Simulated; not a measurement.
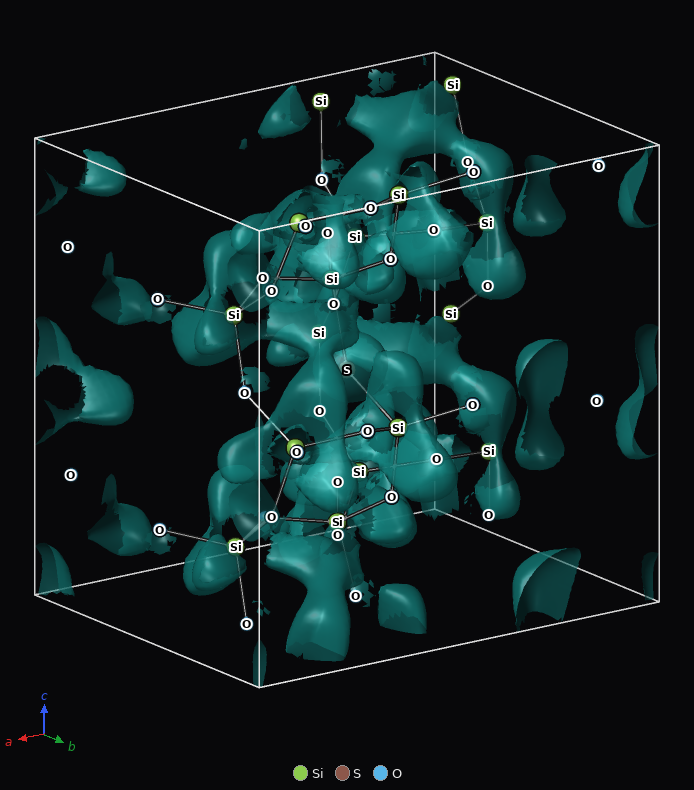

The picture shows: S on an oxygen site in SiO2 (48-site supercell, charge −1 at the neutral defect's positions). Change of density from the neutral defect, for each electron added, positive where density is gained: teal surfaces at +0.002, none at −0.002 1/Å³, in the supercell (defect at the centre) seen at an oblique angle (the regions close to the nuclei are left out). Cores are masked to 0.8 Å (Si), 0.7 Å (S) and 0.6 Å (O).

Host space group Ima2; k mesh 1×2×1, Gaussian smearing of 0.05 eV; spin-polarised; the charge is compensated by a uniform background, with no correction for the cell's size. The whole host distorts in the relaxation (its database cell isn't a minimum at this level), so more than the defect changes. The S atom has relaxed 0.9 Å away from where it was put; distances are from its end position. Periodic copies of the defect are only 8.0 Å apart, so its states may overlap. The defect started at one place with small seeded moments; other sites and spin states weren't tried.

The calculation used DFT PBE, scalar-relativistic, plane waves, PAW.

Core electrons are frozen (PAW), so the fields are smoothed inside the atomic spheres.

Does the defect hold the charge?

Answer. The map is the change of the whole density, so it holds the host's screening as well as the carrier: under 10 % of it stands above the even share that like atoms far from the site hold, and under 10 % lies on the three atoms within 2.5 Å of the site, out of 48.
Shares are sums over atomic cells sized by the Bader volumes.
Neither charge state keeps a moment in this calculation; in the one with an odd electron count both spins share partly filled bands, which isn't shown to be the ground state.
The charged cell has no gap at its Fermi level and the moment changes by less than the charge: the charge is exchanged largely with partly filled bands or levels, so in this small cell it isn't a clean charge state of the defect, whatever the isolated defect does.

Run times: 3.3 min (charged defect), 7.9 s (perfect supercell) and 3.7 min (neutral defect), on 4 threads of AMD EPYC 7R43 64-Core Processor (Zen 3), on a shared host.
